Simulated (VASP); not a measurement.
Optical-spectrum calculation, with input and output: InAs (part 1 of 3)

- system: InAs (P6₃mc, 4 atoms in the cell)
- method: Kohn-Sham DFT of a periodic cell, LDA, VASP PAW LDA potentials, recommended, no spin polarisation (VASP 6.6.1)

The structure derives from a Materials Project entry.

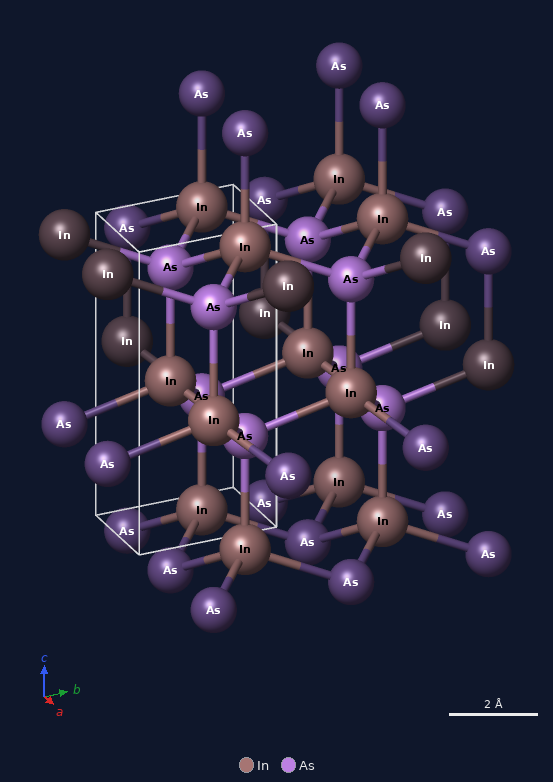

Fig. 1: The structure (ball-and-stick view of the cell of the calculation, repeated 2 × 2 × 1, seen slightly off an axis; neighbours outside the cell are drawn fainter). Near neighbours in the crystal (not all of them lie inside the picture): In has 4 As at 2.64 to 2.65 Å; As has 4 In at 2.64 to 2.65 Å.

### INCAR
```
  PREC = Accurate
  ENCUT = 520
  EDIFF = 1E-6
  ISMEAR = 0
  SIGMA = 0.02
  LREAL = False
  LASPH = True
  NELM = 60
  ALGO = Fast
  ISIF = 2
  LWAVE = False
  LCHARG = False
  GGA = CA
  LOPTICS = True
  NBANDS = 66
  NEDOS = 2000
  CSHIFT = 0.05
```

### KPOINTS
```
regular mesh
0
Gamma
  7 7 4
```

### POSCAR
```
InAs
1.0
    4.3113997005      0.0000000000      0.0000000000
   -2.1556998503      3.7337816665      0.0000000000
    0.0000000000      0.0000000000      7.0887855800
In As
2 2
Direct
    0.3333333333      0.6666666667      0.0005881400
    0.6666666667      0.3333333333      0.5005881400
    0.3333333333      0.6666666667      0.3749118600
    0.6666666667      0.3333333333      0.8749118600
```

Machine: 1 thread of Intel Xeon (Granite Rapids), 64 GiB of memory available, shared host.

Launched with:
```bash
cat potpaw_LDA.64/In_d/POTCAR potpaw_LDA.64/As/POTCAR > POTCAR
mpirun -np 1 vasp_std > vasp.out
```

### OSZICAR
```
N       E                     dE             d eps       ncg     rms          rms(c)
DAV:   1     0.377559209289E+03    0.37756E+03   -0.12296E+04  3636   0.600E+02
DAV:   2     0.533403347574E+02   -0.32422E+03   -0.28127E+03  3248   0.224E+02
DAV:   3    -0.149212276679E+02   -0.68262E+02   -0.65857E+02  3582   0.787E+01
DAV:   4    -0.185044249494E+02   -0.35832E+01   -0.35725E+01  3832   0.191E+01
DAV:   5    -0.185967975270E+02   -0.92373E-01   -0.92333E-01  4592   0.331E+00    0.649E+00
RMM:   6    -0.180704603827E+02    0.52634E+00   -0.11697E-01  4315   0.130E+00    0.326E+00
RMM:   7    -0.179937118956E+02    0.76748E-01   -0.40268E-02  4246   0.571E-01    0.983E-01
RMM:   8    -0.179868066579E+02    0.69052E-02   -0.14343E-02  4845   0.431E-01    0.165E-01
RMM:   9    -0.179871017071E+02   -0.29505E-03   -0.37200E-03  5501   0.180E-01    0.152E-01
RMM:  10    -0.179872071737E+02   -0.10547E-03   -0.67345E-04  5762   0.683E-02    0.121E-01
RMM:  11    -0.179872321779E+02   -0.25004E-04   -0.97334E-05  4891   0.281E-02    0.131E-01
RMM:  12    -0.179872319797E+02    0.19818E-06   -0.33134E-05  5559   0.173E-02    0.213E-02
RMM:  13    -0.179872330324E+02   -0.10527E-05   -0.10512E-05  5710   0.709E-03    0.290E-02
RMM:  14    -0.179872332721E+02   -0.23967E-06   -0.12221E-06  4092   0.308E-03
   1 F= -.17987233E+02 E0= -.17987176E+02  d E =-.115141E-03
 imaginary and real dielectric function
```

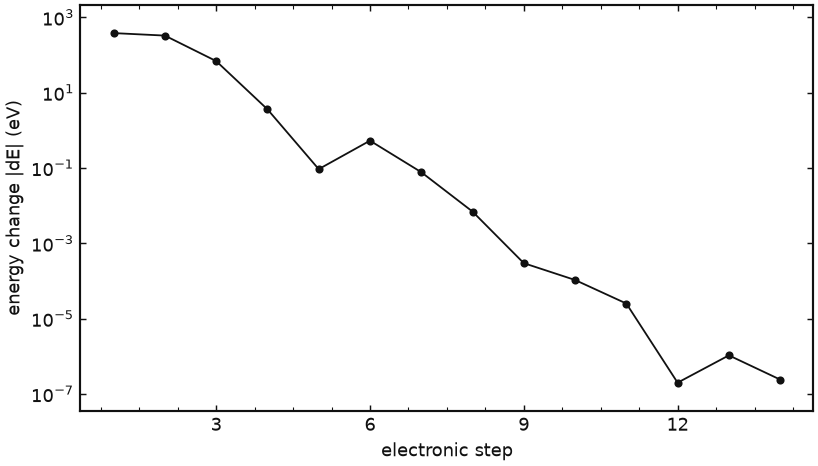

Fig. 2: Convergence of the self-consistent field: energy change |dE| against the electronic step. It takes 14 electronic steps. The density is held fixed in the first few steps, and dE rises again when its update begins.

### Parts of OUTCAR
```
PREC = Accurate
   ENCUT = 520
   EDIFF = 1E-6
   ISMEAR = 0
   LREAL = False
   LASPH = True
   NELM = 60
   ISIF = 2
   GGA = CA

 ion  position               nearest neighbor table
   1  0.333  0.667  0.001-   4 2.64   4 2.64   4 2.64   3 2.65
   2  0.667  0.333  0.501-   3 2.64   3 2.64   3 2.64   4 2.65
   3  0.333  0.667  0.375-   2 2.64   2 2.64   2 2.64   1 2.65
   4  0.667  0.333  0.875-   1 2.64   1 2.64   1 2.64   2 2.65

  LATTYP: Found a hexagonal cell.
 ALAT       =     4.3113997005
 C/A-ratio  =     1.6441958697

  Lattice vectors:

 A1 = (   4.3113997005,   0.0000000000,   0.0000000000)
 A2 = (  -2.1556998503,   3.7337816665,   0.0000000000)
 A3 = (   0.0000000000,   0.0000000000,   7.0887855800)

Analysis of symmetry for initial positions (statically):
=====================================================================
 Subroutine PRICEL returns:
 Original cell was already a primitive cell.

 Routine SETGRP: Setting up the symmetry group for a
 hexagonal supercell.

 Subroutine GETGRP returns: Found 12 space group operations
 (whereof  6 operations were pure point group operations)
 out of a pool of 24 trial point group operations.

The static configuration has the point symmetry C_3v.
 The point group associated with its full space group is C_6v.

Analysis of symmetry for dynamics (positions and initial velocities):
=====================================================================
 Subroutine PRICEL returns:
 Original cell was already a primitive cell.

 Routine SETGRP: Setting up the symmetry group for a
 hexagonal supercell.

 Subroutine GETGRP returns: Found 12 space group operations
 (whereof  6 operations were pure point group operations)
 out of a pool of 24 trial point group operations.

The dynamic configuration has the point symmetry C_3v.
 The point group associated with its full space group is C_6v.

 Subroutine INISYM returns: Found 12 space group operations
 (whereof  6 operations are pure point group operations),
 and found     1 'primitive' translations

----------------------------------------------------------------------------------------

                                     Primitive cell

  volume of cell :     114.1140

  direct lattice vectors                    reciprocal lattice vectors
     4.311399700  0.000000000  0.000000000     0.231943236  0.133912490  0.000000000
    -2.155699850  3.733781667  0.000000000     0.000000000  0.267824980  0.000000000
     0.000000000  0.000000000  7.088785580     0.000000000  0.000000000  0.141067887

  length of vectors
     4.311399700  4.311399701  7.088785580     0.267824980  0.267824980  0.141067887

  position of ions in fractional coordinates (direct lattice)
     0.333333333  0.666666667  0.000588140
     0.666666667  0.333333333  0.500588140
     0.333333333  0.666666667  0.374911860
     0.666666667  0.333333333  0.874911860

  ion indices of the primitive-cell ions
   primitive index   ion index
                 1           1
                 2           2
                 3           3
                 4           4

----------------------------------------------------------------------------------------

 KPOINTS: regular mesh

Automatic generation of k-mesh.
 Grid dimensions read from file:
 generate k-points for:    7    7    4

 Generating k-lattice:

  Cartesian coordinates                     Fractional coordinates (reciprocal lattice)
     0.033134748  0.019130356  0.000000000     0.142857143 -0.000000000  0.000000000
     0.000000000  0.038260711  0.000000000     0.000000000  0.142857143  0.000000000
     0.000000000  0.000000000  0.035266972     0.000000000  0.000000000  0.250000000

  Length of vectors
     0.038260711  0.038260711  0.035266972

  Shift w.r.t. Gamma in fractional coordinates (k-lattice)
     0.000000000  0.000000000  0.000000000

 Subroutine IBZKPT returns following result:
 ===========================================

 Found     24 irreducible k-points:

 Following reciprocal coordinates:
            Coordinates               Weight
  0.000000  0.000000  0.000000      1.000000
  0.142857 -0.000000  0.000000      6.000000
  0.285714 -0.000000  0.000000      6.000000
  0.428571  0.000000  0.000000      6.000000
  0.142857  0.142857  0.000000      6.000000
  0.285714  0.142857  0.000000     12.000000
  0.428571  0.142857  0.000000      6.000000
  0.285714  0.285714  0.000000      6.000000
  0.000000  0.000000  0.250000      2.000000
  0.142857 -0.000000  0.250000     12.000000
  0.285714 -0.000000  0.250000     12.000000
  0.428571  0.000000  0.250000     12.000000
  0.142857  0.142857  0.250000     12.000000
  0.285714  0.142857  0.250000     24.000000
  0.428571  0.142857  0.250000     12.000000
  0.285714  0.285714  0.250000     12.000000
  0.000000  0.000000  0.500000      1.000000
  0.142857 -0.000000  0.500000      6.000000
  0.285714 -0.000000  0.500000      6.000000
  0.428571  0.000000  0.500000      6.000000
  0.142857  0.142857  0.500000      6.000000
  0.285714  0.142857  0.500000     12.000000
  0.428571  0.142857  0.500000      6.000000
  0.285714  0.285714  0.500000      6.000000
   k-points           NKPTS =     24   k-points in BZ     NKDIM =     24   number of bands    NBANDS=     66
   number of dos      NEDOS =   2000   number of ions     NIONS =      4
   total plane-waves  NPLWV =  55296
   dimension x,y,z NGX =    32 NGY =   32 NGZ =   54
   dimension x,y,z NGXF=    64 NGYF=   64 NGZF=  108
   ions per type =               2   2
   NGX,Y,Z   is equivalent  to a cutoff of  12.34, 12.34, 12.66 a.u.
   NGXF,Y,Z  is equivalent  to a cutoff of  24.68, 24.68, 25.33 a.u.
 SYSTEM =  unknown system
   PREC   = accura    normal or accurate (medium, high low for compatibility)
   ISTART =      0    job   : 0-new  1-cont  2-samecut
   ICHARG =      2    charge: 1-file 2-atom 10-const
   ISPIN  =      1    spin polarized calculation?
   LNONCOLLINEAR =      F non collinear calculations
   LSORBIT =      F    spin-orbit coupling
   LASPH  =      T    aspherical Exc in radial PAW
   ENCUT  =  520.0 eV  38.22 Ry    6.18 a.u.   8.02  8.02 13.18*2*pi/ulx,y,z
   NELM   =     60;   NELMIN=  2; NELMDL= -5     # of ELM steps
   EDIFF  = 0.1E-05   stopping-criterion for ELM
   LREAL  =      F    real-space projection
   EDIFFG = 0.1E-04   stopping-criterion for IOM
   NSW    =      0    number of steps for IOM
   IBRION =     -1    ionic relax: 0-MD 1-quasi-New 2-CG
   NFREE  =      0    steps in history (QN), initial steepest desc. (CG)
   ISIF   =      2    stress and relaxation
   ISYM   =      2    0-nonsym 1-usesym 2-fastsym
   POTIM  = 0.5000    time-step for ionic-motion
   TEBEG  =    0.0;   TEEND  =   0.0 temperature during run
   PSTRESS=    0.0 pullay stress
   NELECT =      36.0000    total number of electrons
   NUPDOWN=      -1.0000    fix difference up-down
   EMIN   =  10.00;   EMAX   =-10.00  energy-range for DOS
   EFERMI =   0.00;   METHOD = LEGACY
   ISMEAR =     0;   SIGMA  =   0.02  broadening in eV -4-tet -1-fermi 0-gaus
   EFERMI_NEDOS =   21; number of points for ismear=-14 and -15
   IALGO  =     68    algorithm
   IMIX   =      4    mixing-type and parameters
     AMIX     =   0.40;   BMIX     =  1.00
     AMIX_MAG =   1.60;   BMIX_MAG =  1.00
  volume/ion in A,a.u.               =      28.53       192.52
  Fermi-wavevector in a.u.,A,eV,Ry     =   1.114455  2.106015 16.898580  1.242011
  Thomas-Fermi vector in A             =   2.251050
   LORBIT       =      0    0 simple, 1 ext, 2 COOP (PROOUT), +10 PAW based schemes
   GGA     = CA    functional components
   LHFCALC =     F    Hartree Fock is set to
   AEXX    =    0.0000 exact exchange contribution
   IVDW    =     0    specifies the selected vdW correction
   LEPSILON=     F    determine dielectric tensor
   LRPA    =     F    only Hartree local field effects (RPA)
 non-spin polarized calculation
 RMM-DIIS sequential band-by-band and
 Gauss-broadening in eV      SIGMA  =   0.02
  energy-cutoff  :      520.00
  volume of cell :      114.11
 maximum number of plane-waves:      3091
   NGX = 17   NGY = 17   NGZ = 27

 number of electron      36.0000008 magnetization

 Free energy of the ion-electron system (eV)
  ---------------------------------------------------
  ext. energy  EPLUGINS =         0.00000000
  ---------------------------------------------------
  free energy    TOTEN  =       -17.98723327 eV

  energy without entropy =      -17.98711813  energy(sigma->0) =      -17.98717570

 E-fermi :   4.0714     XC(G=0):  -9.2723     alpha+bet : -9.7858

 val. band max:        4.0713831570   @ k =   0.0000   0.0000   0.0000
 cond. band min:       4.0713833242   @ k =   0.0000   0.0000   0.0000
 fundamental gap:      0.0000001672
 Fermi energy:         4.0713832406

 k-point     1 :       0.0000    0.0000    0.0000
  band No.  band energies     occupation
      1     -10.3899      2.00000
      2     -10.2773      2.00000
      3     -10.2729      2.00000
      4     -10.2729      2.00000
      5     -10.2550      2.00000
      6     -10.2550      2.00000
      7     -10.1725      2.00000
      8     -10.1725      2.00000
      9     -10.1516      2.00000
     10     -10.1516      2.00000
     11      -7.6993      2.00000
     12      -6.3172      2.00000
     13      -1.6668      2.00000
     14       3.0536      2.00000
     15       3.0536      2.00000
     16       3.5311      2.00000
     17       3.9656      2.00000
     18       4.0714      1.00000
     19       4.0714      1.00000
     20       4.5941      0.00000
     21       7.7208      0.00000
     22       7.7208      0.00000
     23       8.0088      0.00000
     24       9.2688      0.00000
     25       9.2688      0.00000
     26      10.9710      0.00000
     27      11.4214      0.00000
     28      11.7885      0.00000
     29      11.7885      0.00000
     30      12.3953      0.00000

 k-point     2 :       0.1429   -0.0000    0.0000
  band No.  band energies     occupation
      1     -10.4004      2.00000
      2     -10.2974      2.00000
      3     -10.2704      2.00000
      4     -10.2661      2.00000
      5     -10.2462      2.00000
      6     -10.2462      2.00000
      7     -10.1755      2.00000
      8     -10.1720      2.00000
      9     -10.1561      2.00000
     10     -10.1500      2.00000
     11      -7.5204      2.00000
     12      -6.1969      2.00000
     13      -1.5929      2.00000
     14       1.8006      2.00000
     15       2.0836      2.00000
     16       2.7381      2.00000
     17       3.7289      2.00000
     18       3.8571      2.00000
     19       5.1911      0.00000
     20       5.6813      0.00000
     21       7.4488      0.00000
     22       8.0761      0.00000
     23       8.2782      0.00000
     24       9.1607      0.00000
     25       9.8787      0.00000
     26      10.4206      0.00000
     27      11.0625      0.00000
     28      11.5400      0.00000
     29      12.1855      0.00000
     30      13.1272      0.00000

 k-point     3 :       0.2857   -0.0000    0.0000
  band No.  band energies     occupation
      1     -10.4228      2.00000
      2     -10.3487      2.00000
      3     -10.2575      2.00000
      4     -10.2535      2.00000
      5     -10.2276      2.00000
      6     -10.2263      2.00000
      7     -10.1819      2.00000
      8     -10.1669      2.00000
      9     -10.1655      2.00000
     10     -10.1459      2.00000
     11      -7.0376      2.00000
     12      -5.9213      2.00000
     13      -1.5610      2.00000
     14       0.3582      2.00000
     15       0.7449      2.00000
     16       2.1934      2.00000
     17       3.0562      2.00000
     18       3.4184      2.00000
     19       5.7700      0.00000
     20       5.8885      0.00000
     21       7.8672      0.00000
     22       8.3535      0.00000
     23       8.5486      0.00000
     24      10.0665      0.00000
     25      10.4376      0.00000
     26      10.6385      0.00000
     27      11.2679      0.00000
     28      12.0608      0.00000
     29      12.3268      0.00000
     30      13.7568      0.00000

 k-point     4 :       0.4286    0.0000    0.0000
  band No.  band energies     occupation
      1     -10.4387      2.00000
      2     -10.3887      2.00000
      3     -10.2487      2.00000
      4     -10.2468      2.00000
      5     -10.2141      2.00000
      6     -10.2104      2.00000
      7     -10.1873      2.00000
      8     -10.1716      2.00000
      9     -10.1586      2.00000
     10     -10.1416      2.00000
     11      -6.4640      2.00000
     12      -5.7740      2.00000
     13      -1.7534      2.00000
     14      -0.7983      2.00000
     15       0.6101      2.00000
     16       1.8453      2.00000
     17       2.2942      2.00000
     18       3.1130      2.00000
     19       5.5971      0.00000
     20       5.9727      0.00000
     21       7.6211      0.00000
     22       8.6182      0.00000
     23       8.9383      0.00000
     24       9.9233      0.00000
     25      11.0608      0.00000
     26      12.1335      0.00000
     27      12.5722      0.00000
     28      12.6901      0.00000
     29      13.2336      0.00000
     30      13.7778      0.00000

 k-point     5 :       0.1429    0.1429    0.0000
  band No.  band energies     occupation
      1     -10.4156      2.00000
      2     -10.3342      2.00000
      3     -10.2599      2.00000
      4     -10.2579      2.00000
      5     -10.2336      2.00000
      6     -10.2327      2.00000
      7     -10.1779      2.00000
      8     -10.1721      2.00000
      9     -10.1603      2.00000
     10     -10.1486      2.00000
     11      -7.1879      2.00000
     12      -5.9959      2.00000
     13      -1.5324      2.00000
     14       0.8438      2.00000
     15       1.0082      2.00000
     16       2.0736      2.00000
     17       3.2949      2.00000
     18       3.3258      2.00000
     19       5.9897      0.00000
     20       6.5674      0.00000
     21       7.3650      0.00000
     22       8.0759      0.00000
     23       8.7477      0.00000
     24       9.0691      0.00000
     25      10.2294      0.00000
     26      10.8003      0.00000
     27      11.2086      0.00000
     28      11.5955      0.00000
     29      13.0824      0.00000
     30      13.4526      0.00000

 [... the levels of 18 k-points are left out ...]

 k-point    24 :       0.2857    0.2857    0.5000
  band No.  band energies     occupation
      1     -10.4131      2.00000
      2     -10.4131      2.00000
      3     -10.2335      2.00000
      4     -10.2335      2.00000
      5     -10.2285      2.00000
      6     -10.2285      2.00000
      7     -10.1695      2.00000
      8     -10.1695      2.00000
      9     -10.1601      2.00000
     10     -10.1601      2.00000
     11      -5.9588      2.00000
     12      -5.9588      2.00000
     13      -1.6068      2.00000
     14      -1.6068      2.00000
     15       1.0844      2.00000
     16       1.0844      2.00000
     17       2.5694      2.00000
     18       2.5694      2.00000
     19       6.0786      0.00000
     20       6.0786      0.00000
     21       8.5356      0.00000
     22       8.5356      0.00000
     23       9.2072      0.00000
     24       9.2072      0.00000
     25      10.4207      0.00000
     26      10.4207      0.00000
     27      12.4751      0.00000
     28      12.4751      0.00000
     29      14.6208      0.00000
     30      14.6208      0.00000
 [bands above 30 left out]
```
